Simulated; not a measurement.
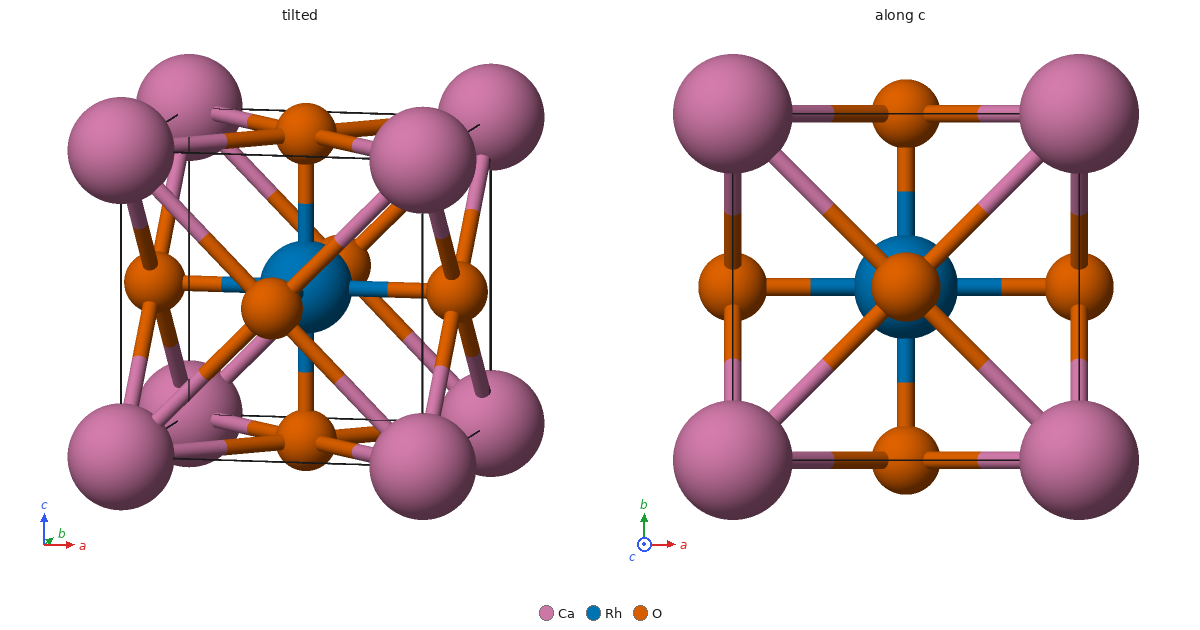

Structure drawing (ball-and-stick), viewed slightly off an axis and along the c axis. Lines trace the edges of the conventional unit cell.

Treated as bonds: Ca–O up to 3.15 Å, O–Rh up to 2.47 Å (cut-off distances).

Q: What is the formula unit?

A: CaRhO$_{3}$. The cell holds 1 Ca, 1 Rh, 3 O, counting shared atoms by their share.

Q: Determine the space group.

A: Pm-3m (No. 221), with Ca on 1a, Rh on 1b and O on 3c.

Q: To which structure type does it belong?

A: Cubic perovskite.

Q: What is Rh bonded to?

A: Six O in an octahedral arrangement.

Q: How far does the bonding extend?

A: The bonds build a three-dimensional framework.

The structure was taken from a structure listed in the Materials Project. It was relaxed with the program, DFT PBE, scalar-relativistic, plane waves, PAW.

The PBE cell relaxation behind this (5 atoms in its input) took 39 s on one thread of Arm Neoverse V1, with a peak memory of 0.38 GiB. The host was shared with other jobs. The program was a development build.
